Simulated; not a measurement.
System: SiNi.

The calculation's input:

```
crystal:
  lattice:
    - [2.94277066, 0.0, 0.0]
    - [0.0, 3.28032554, 0.0]
    - [0.0, 0.0, 4.67744676]
  atoms:
    - { symbol: Ni, position: [0.5, 0.5, 0.34249559], spin: 1.0 }
    - { symbol: Ni, position: [0.0, 0.0, 0.65750441], spin: 1.0 }
    - { symbol: Si, position: [0.5, 0.5, 0.84314316] }
    - { symbol: Si, position: [0.0, 0.0, 0.15685684] }
hamiltonian:
  xc: pbe
  pseudopotentials: { kind: paw }
magnetization:
  spin_polarized: true
kpoints:
  mp_grid: { grid: [9, 8, 6] }
scf:
  occupations: { method: fermi_dirac, width: 0.05 }
output:
  forces: true
  stress: true
  eigenvalues: true
  write_density: true
  write_potential: true
  elf: true
  volumetric_format: npy
```

Run with:

```sh
dft run input.yaml --threads 2 --pin off --max-ram 5632MiB --backend cpu --events-out ev --progress --plain --runs-dir out
```

Below, planes, directions and counts refer to the conventional cell (a = 2.94 Å, b = 3.28 Å, c = 4.68 Å, α = 90.00°, β = 90.00°, γ = 90.00°).

Space group Pmmn; a cell that goes back to a database of computed crystals (as listed there, or changed since), not necessarily the ambient phase; computed pressure about 7 GPa in this cell; the program warned that a starting moment wasn't kept; spin-polarised, but the moments vanished.

The calculation used Kohn-Sham DFT of a periodic cell, PBE, built-in PAW.

### What can the converged valence pseudo-density and electron localisation function tell about the bonding?

Si–Ni (2.34 Å): ρ at the midpoint is about 0.43 e/Å³; the ELF peaks at about 0.65 in the valence shell of Si, 0.9 Å from its nucleus, and is about 0.45 at the midpoint.

### Metal or insulator at this level of theory?

It is gapless in this calculation (a metal or semimetal).

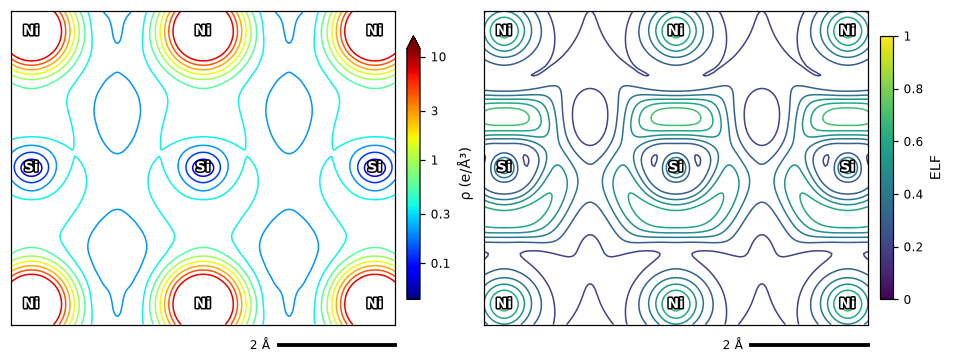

Computed valence pseudo-density and electron localisation function on the (010) plane of the conventional cell, in this order. 

In a PAW calculation such maps are meaningful between the atoms, not at the nuclei.
